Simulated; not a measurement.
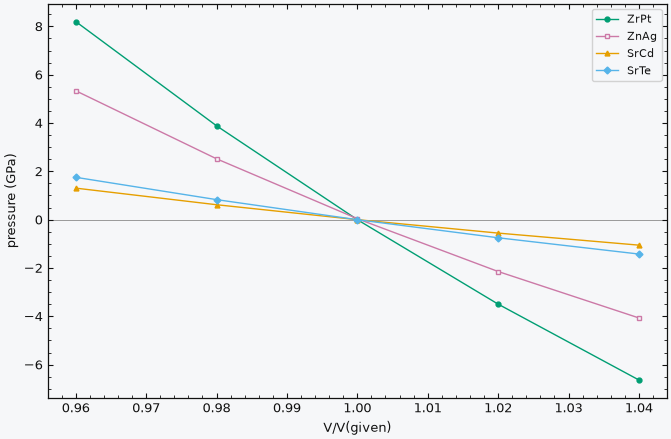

Computed with an electronic-structure code: plane-wave density functional theory, PAW datasets, Gaussian smearing 0.05 eV: equation of state, the given cell scaled in volume with shape and atoms relaxed at each volume (as far as symmetry leaves them free); third-order Birch-Murnaghan fit. Level: PBEsol, no spin polarisation.

- PAW set: soft_2
- wave cutoff: 420 eV
- symmetry use: detected

Figure. Pressure against V/V(given), with one curve for each compound, for SrCd, SrTe, ZnAg and ZrPt (all in space group Pm-3m (No. 221)).

Settings that differ: ZrPt: k mesh 10×10×10; ZnAg: k mesh 10×10×10; SrCd: k mesh 8×8×8; SrTe: k mesh 8×8×8; V(given) differs: ZrPt 18.20 Å³/atom, ZnAg 15.14 Å³/atom, SrCd 31.35 Å³/atom, SrTe 32.36 Å³/atom.

The fitted equilibrium volumes, smallest first, are ZnAg 15.15, ZrPt 18.20, SrCd 31.35, SrTe 32.36 Å³/atom. The fitted bulk moduli, smallest first, are SrCd 29, SrTe 39, ZnAg 116, ZrPt 185 GPa. For ZrPt, the pressure falls from 8.2 GPa at V/V(given) 0.96 to −6.6 GPa at 1.04, and changes sign near 1.00. For ZnAg, the pressure falls from 5.335 GPa at V/V(given) 0.96 to −4.068 GPa at 1.04, and changes sign near 1.00. For SrCd, the pressure falls from 1.305 GPa at V/V(given) 0.96 to −1.055 GPa at 1.04, and changes sign near 1.00.

One of the inputs:
```
crystal:
  lattice:
    - [3.9188457764, 0.0, 0.0]
    - [0.0, 3.9188457764, 0.0]
    - [0.0, 0.0, 3.9188457764]
  atoms:
    - { symbol: Sr, position: [0.0, 0.0, 0.0] }
    - { symbol: Cd, position: [0.5, 0.5, 0.5] }
basis:
  ecutwfc: 420
  ecutrho_ratio: 4
kpoints:
  mp_grid: { grid: [8, 8, 8] }
hamiltonian:
  xc: pbesol
scf:
  occupations: { method: gaussian, width: 0.05 }
output:
  forces: true
  stress: true
  eigenvalues: true
```

Cost: 20 of the runs behind this (PBEsol single point; inputs of 2 atoms) needed 1.2 to 4.9 s of wall time each (median 1.4 s), on 4 threads (processor not recorded). The program was a development build.
